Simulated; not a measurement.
Input

```
crystal:
  lattice:
    - [4.81353299, 0.0, 0.0]
    - [0.0, 4.81353299, 0.0]
    - [0.0, 0.0, 3.20541541]
  atoms:
    - { symbol: Hf, position: [-0.0004220506, -0.0102132943, 0.0027723006] }
    - { symbol: Hf, position: [0.5, 0.5, 0.5] }
    - { symbol: O, position: [0.19495512, 0.80504488, 0.5] }
    - { symbol: O, position: [0.30504488, 0.30504488, 0.0] }
    - { symbol: O, position: [0.69495512, 0.69495512, 0.0] }
    - { symbol: O, position: [0.80504488, 0.19495512, 0.5] }
basis:
  ecutwfc: 500
  fft_grid_basis: typed
kpoints:
  mp_grid: { grid: [6, 6, 8] }
hamiltonian:
  xc: pbe
  pseudopotentials: { kind: paw }
scf:
  occupations: { method: gaussian, width: 0.05 }
output:
  forces: true
  stress: true
  eigenvalues: true
  bader: true
  write_density: true
  volumetric_format: npy
```

Run with:

```sh
dft run input.yaml --threads 2 --pin off --max-ram 4096MiB --backend cpu --events-out ev --progress --plain --runs-dir out
```

The picture shows the cell of the calculation (origin moved) (a = 4.81 Å, b = 4.81 Å, c = 3.21 Å, α = 90.00°, β = 90.00°, γ = 90.00°).

Space group P4_2/mnm; the calculation finds a residual pressure of about 9 GPa at this fixed cell. This isn't the usual form at ambient conditions. The cell comes from a database of computed structures, not from a measurement.

The calculation used DFT PBE, scalar-relativistic, plane waves, PAW.

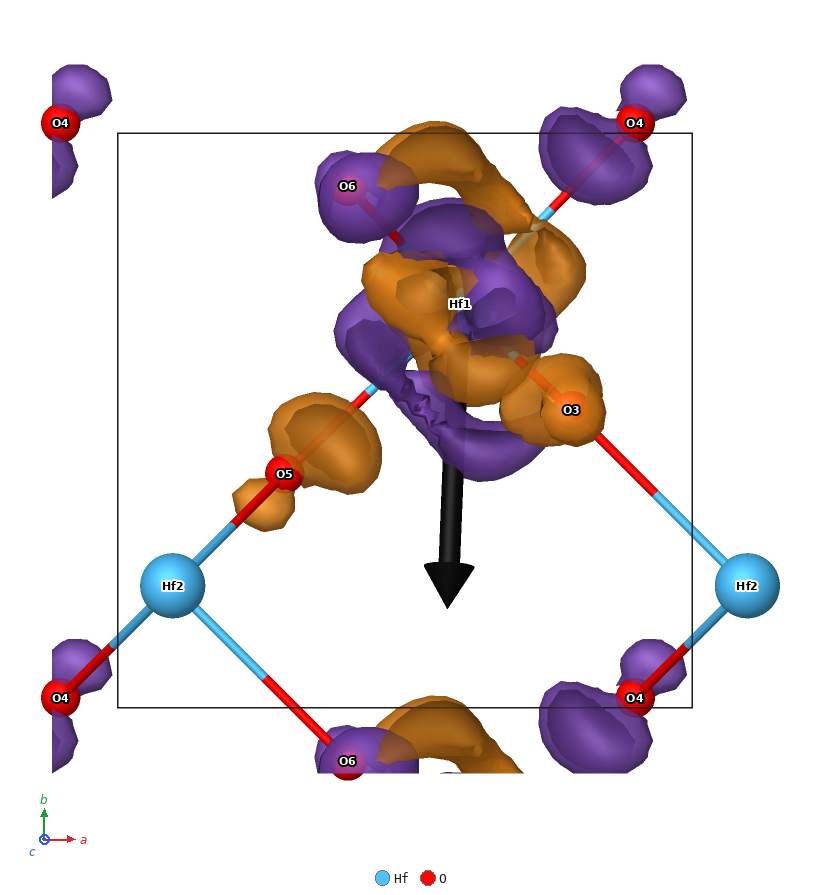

HfO2. Hf1 was moved by 0.05 Å roughly along [0 −1 0] in the axes of the cell drawn (arrow, not to scale). Change of the density less the rigid motion of the neutral atom's own density: orange surfaces at +0.006 and purple ones at −0.006 e/Å³, in the cell of the calculation (origin moved) seen along the c axis.

The plotted fields are those of the smooth pseudo-waves, so they aren't physical inside the PAW spheres.

> Describe the electronic response.

About 0.08 e is rearranged in the cell. Outside the cores the largest gain lies at the edge of the masked core of O, and the largest loss lies there too, on other sides.

> How much does the computed force on the atom change?

The force on it changes by 0.98 eV/Å along the move, against it: a stiffness of about 20 eV/Å² for this sublattice shift.

Of two timed runs behind this (inputs of 6 atoms), the shorter needed 45 s of wall time and the longer 62 s, on 2 threads of Intel Xeon Platinum 8259CL (Skylake/Cascade Lake). The hosts were shared with other jobs. The program was a development build.
